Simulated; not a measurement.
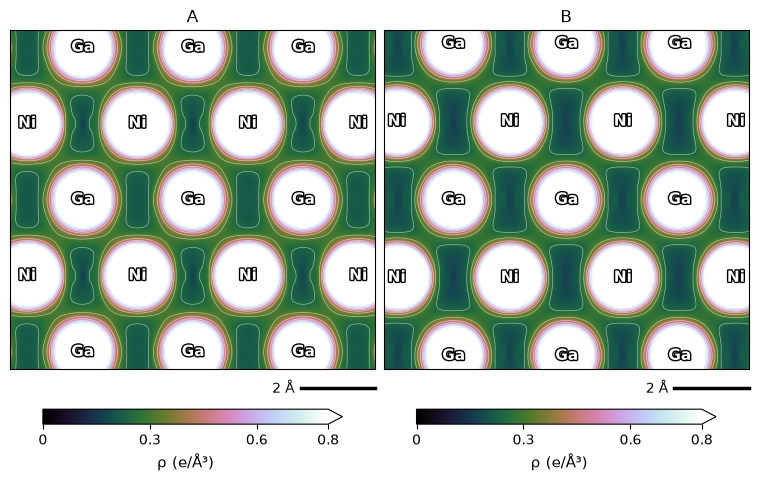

GaNi. The valence pseudo-density of two cells that differ in size, on the (011̄) plane of each (indices in the axes of the calculation cell), at one length scale and on one colour scale: B has 13.3 Å³ an atom and A 12.3.

Space group P4/mmm; computed without spin polarisation.

The calculation used an electronic-structure code, DFT r2SCAN, scalar-relativistic, plane waves, PAW.

The larger cell:

```
Ga Ni
1.0
     3.03030    0.00000    0.00000
     0.00000    3.03030    0.00000
     0.00000    0.00000    2.88600
Ga Ni
1 1
Direct
  0.00000 0.00000 0.00000
  0.50000 0.50000 0.50000
```

The smaller cell: a = 2.958 Å, b = 2.958 Å, c = 2.814 Å, α = 90.00°, β = 90.00°, γ = 90.00°.

What does the compression do to the bonding and the properties?

Answer. From the larger cell to the smaller, Ga–Ni goes from 2.58 to 2.52 Å, and the density at its midpoint from 0.28 to 0.31 e/Å³; the pressure goes from −14 to −5 GPa.

Of two timed runs behind this (r2SCAN single point; inputs of 2 atoms), the shorter needed 15 s of wall time and the longer 16 s, on one thread of Intel Xeon 6975P-C (Granite Rapids). The hosts were shared, and the program was a development build.
